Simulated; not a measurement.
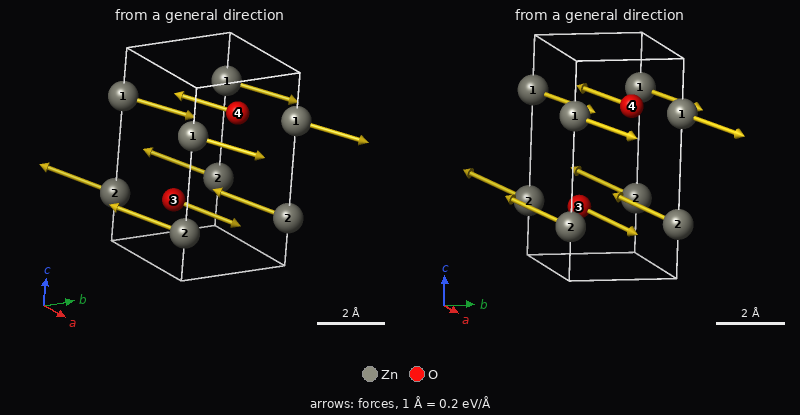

The crystal in a spheres-only representation, seen from two general directions. The lines enclose the cell (the run's own, in a reduced setting); boundary atoms appear with their images. The arrows are the computed forces on the atoms.

System: ZnO. Computational set-up: DFT PBE, scalar-relativistic, plane waves, PAW, a cutoff energy of 420 eV, k-points about 0.26 Å⁻¹ apart, Gaussian smearing of 0.02 eV, no spin polarisation.

Question: Are the atoms in equilibrium?

Answer: No. The atoms still feel forces of up to about 0.41 eV/Å, far above a usual threshold of 0.01 to 0.03 eV/Å.

Question: What is the mean force per element?

Answer: Mean magnitudes: about Zn 0.39 eV/Å, O 0.36 eV/Å.

The structure was taken from a structure listed in the Materials Project. The cell was then strained or its atoms displaced on purpose. The program was used for an electronic-structure calculation on it.

Cost: the PBE single point behind this (4 atoms in its input) took 41 s of wall time on one thread (processor not recorded). Command: `dft run input.yaml --threads 1 --pin off --max-ram 1331MiB --backend cpu --events-out ev --progress --plain --runs-dir out`. The program was a development build.
